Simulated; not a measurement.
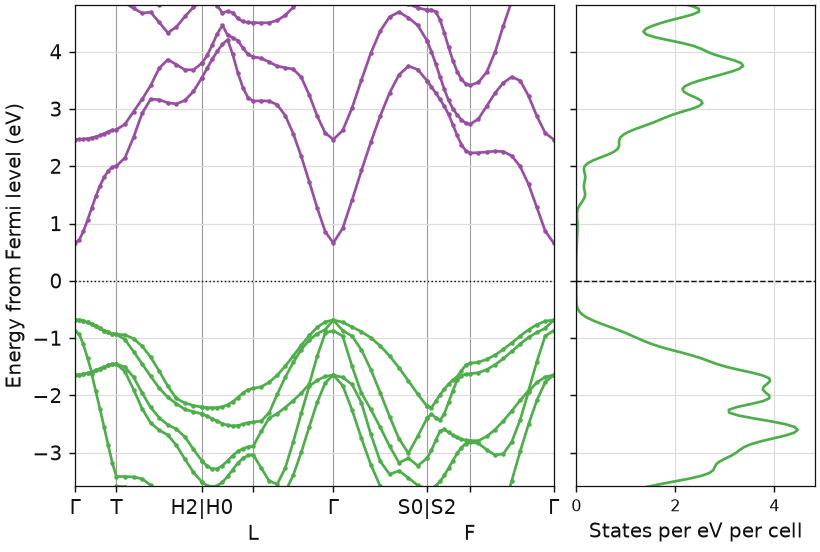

Band structure and density of states. Energies are counted from the Fermi level. The curve is built from the levels of the k mesh with Gaussians 0.3 eV wide, which also blur the band edges.

> Which of these calculations gave it?
A. ZnCdSeS, space group P3m1 (No. 156), 4 atoms in the cell, biaxial (xy) strain +2.6%; PBE
B. ZrSe2, space group P-1, 3 atoms in the cell, 1T (CdI2) bulk type, shear (xy) strain +5.0%; HSE06
C. CsI, space group Cmmm (No. 65), 2 atoms in the cell, shear (xy) strain +1.9%; PBE
D. ZnCdS2, space group R3m (No. 160), 4 atoms in the cell; PBE

D. A semiconductor. The gap along this path is 1.34 eV and direct: both edges lie at Γ. Two bands meet at the valence-band top at Γ: it is doubly degenerate (spin aside). The next level lies only 0.19 eV lower. The top valence band spans 1.5 eV and the lowest conduction band 3.5 eV. A rhombohedral lattice: the path Γ–T–H2|H0–L–Γ–S0|S2–F–Γ runs through the special points of its Brillouin zone.

Level of theory: DFT, PBE, plane waves, PAW, no spin polarisation, 8×8×8 k mesh, 420 eV cutoff, Fermi-Dirac smearing of 0.02 eV.

Wall-clock times: PBE single point (2 runs, 2 to 4 atoms), 3.5 to 12 s each on 4 threads; PBE band structure (4 atoms), 24 s on 2 threads; HSE06 single point (3 atoms), 11 min on 2 threads. They ran on Arm Neoverse N1. The times give a sense of scale, and aren't a controlled comparison. The hosts were shared, so the times are rough. The program was a development build.
